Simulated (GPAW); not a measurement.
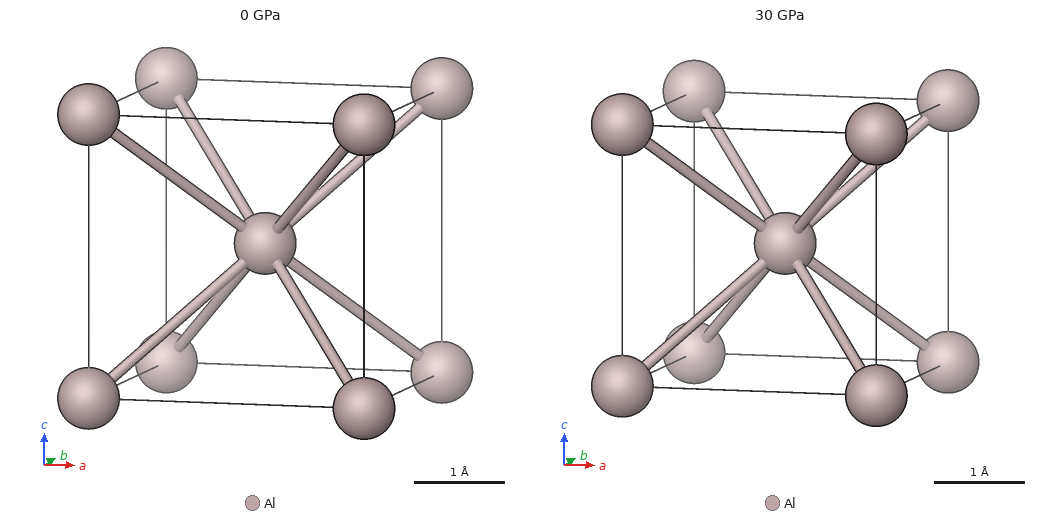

Al, body-centred cubic (W type), space group Im-3m (No. 229), relaxed (cell and atoms) under a series of hydrostatic pressures; the conventional cell is drawn at the lowest and the highest, to one scale (sticks follow a distance rule). The start was a structure listed in the Materials Project. This isn't the form of Al at room conditions, which is fcc.

Alike in all runs: GPAW 26.7.0; functional PBEsol; potentials PAW data sets generated in the run's folder for this functional; cutoff 600 eV; k mesh 12 × 12 × 12 on the run's cell of 1 atom; occupations fermi-dirac, width 0.05 eV; no spin polarisation; no spin-orbit coupling.

```tsv
pressure (GPa)	volume (Å³/atom)	a (Å)
0.0	16.617	3.215
2.0	?	?
5.0	15.643	3.151
10.0	14.909	3.101
19.9	13.832	3.024
29.8	13.026	2.964
```

Q: What equation of state do the given rows imply, and what volume does it predict for the missing row?

A: The fit gives V0 = 16.62 Å³/atom, B0 = 74 GPa and B0′ = 4.2, which puts the volume at 2.0 GPa at 16.20 Å³/atom. The run gave volume 16.202 Å³/atom; a 3.188 Å.

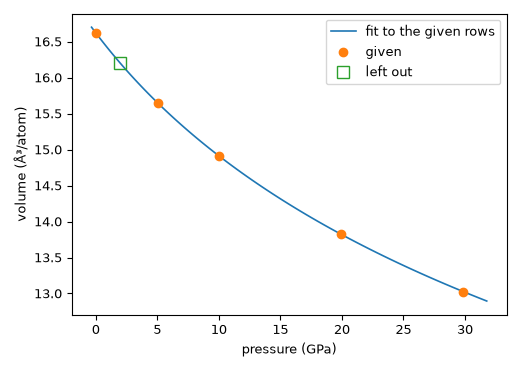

Volume against pressure, with the fit. The structure was kept in its own symmetry, so a change to another phase within this range wouldn't be seen.

Caveat: the grids may change between steps.

Run times: 6 timed runs behind this (PBEsol cell relaxation) took 6.7 to 8.8 s of wall time each (median 7.9 s), on one thread of AMD EPYC 9R45 (Zen 5). The hosts were shared, so the times are rough.
